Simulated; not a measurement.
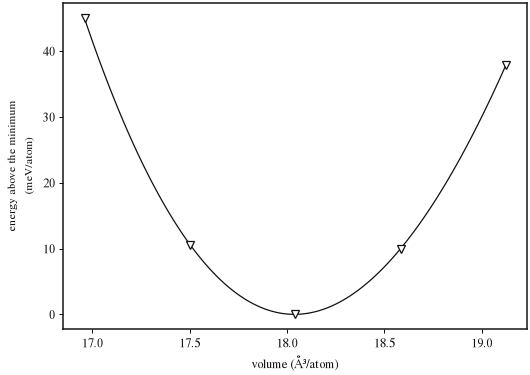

Plotted: energy above the minimum against volume.

Method: third-order Birch-Murnaghan fit to density functional energies at scaled volumes of the given relaxed cell, shape and atoms relaxed at each volume (as far as symmetry leaves them free); energies count from the fitted minimum; plane waves with PAW datasets, Γ-centred k mesh. Level: r2SCAN, no spin polarisation.

Question: For which of these solids was it computed?
A. ZrC, Fm-3m (No. 225)
B. ZnAu, Pm-3m (No. 221)
C. Ta, Im-3m (No. 229)

Answer: C, Ta: energy above the minimum from 0.0 meV/atom to 45.0 meV/atom, V0 18.04 Å³/atom, B0 203 GPa. The others give: ZnAu, energy above the minimum from 0.0 meV/atom to 26.9 meV/atom, V0 15.61 Å³/atom, B0 134 GPa; ZrC, energy above the minimum from 0.0 meV/atom to 37.1 meV/atom, V0 13.07 Å³/atom, B0 230 GPa.

Time and hardware: 15 of the runs behind this took 2.3 to 29 s of wall time each (median 5.7 s), on one thread of Arm Neoverse V2 or Intel Xeon 6975P-C (Granite Rapids). The hosts were shared with other jobs. The program was a development build.
